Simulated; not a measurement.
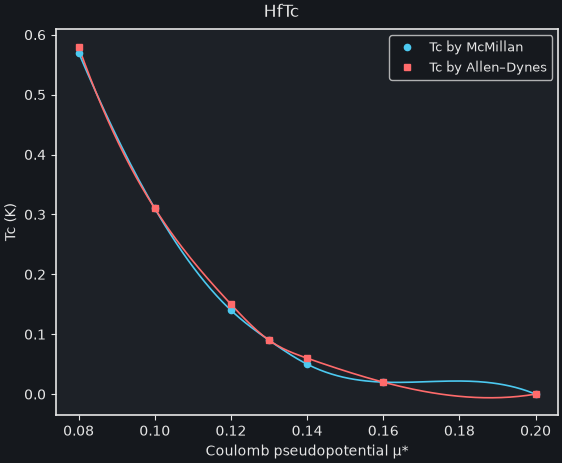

The picture above shows the Tc by McMillan and Tc by Allen–Dynes against Coulomb pseudopotential μ* for HfTc, space group Pm-3m (No. 221).

Structure:
```yaml
crystal:
  lattice:
    - [3.26717, 0.00000, 0.00000]
    - [0.00000, 3.26717, 0.00000]
    - [0.00000, 0.00000, 3.26717]
  atoms:
    - { symbol: Hf, position: [0.00000, 0.00000, 0.00000] }
    - { symbol: Tc, position: [0.50000, 0.50000, 0.50000] }
```

Method: plane-wave density functional theory, PAW datasets, Methfessel-Paxton smearing 0.2 eV: electron-phonon coupling from a displaced supercell and closed forms of the transition temperature against the Coulomb pseudopotential; spin fluctuations left out. Level: PBE, no spin polarisation.

- PAW set: soft_2
- wave cutoff: 600 eV
- k mesh: 10×10×10
- supercell: (2, 2, 2)
- fine mesh: 20×20×20

What does the Tc by McMillan do across the range?

Answer. It falls from 0.57 K at Coulomb pseudopotential μ* 0.08 to 0.00 K at 0.20.

Read off the course of the Tc by Allen–Dynes.

Answer. It falls from 0.58 K at Coulomb pseudopotential μ* 0.08 to 0.00 K at 0.20.

Note: no spin-orbit coupling, which matters for these elements; not converged in the fine mesh; small supercell, couplings not converged in it.

The computed values:

| Coulomb pseudopotential μ* | Tc by McMillan (K) | Tc by Allen–Dynes (K) |
| --- | --- | --- |
| 0.08 | 0.57 | 0.58 |
| 0.10 | 0.31 | 0.31 |
| 0.12 | 0.14 | 0.15 |
| 0.13 | 0.09 | 0.09 |
| 0.14 | 0.05 | 0.06 |
| 0.16 | 0.02 | 0.02 |
| 0.20 | 0.00 | 0.00 |

Cost: the PBE phonon run behind this took 2 min of wall time on 8 threads of Arm Neoverse V2, with a peak memory of 4.2 GiB. Launch command: `dft run input.yaml --threads 8 --pin off --max-ram 15360MiB --backend cpu --events-out ev --progress --plain --runs-dir out`. The host was shared with other jobs. The program was a development build.
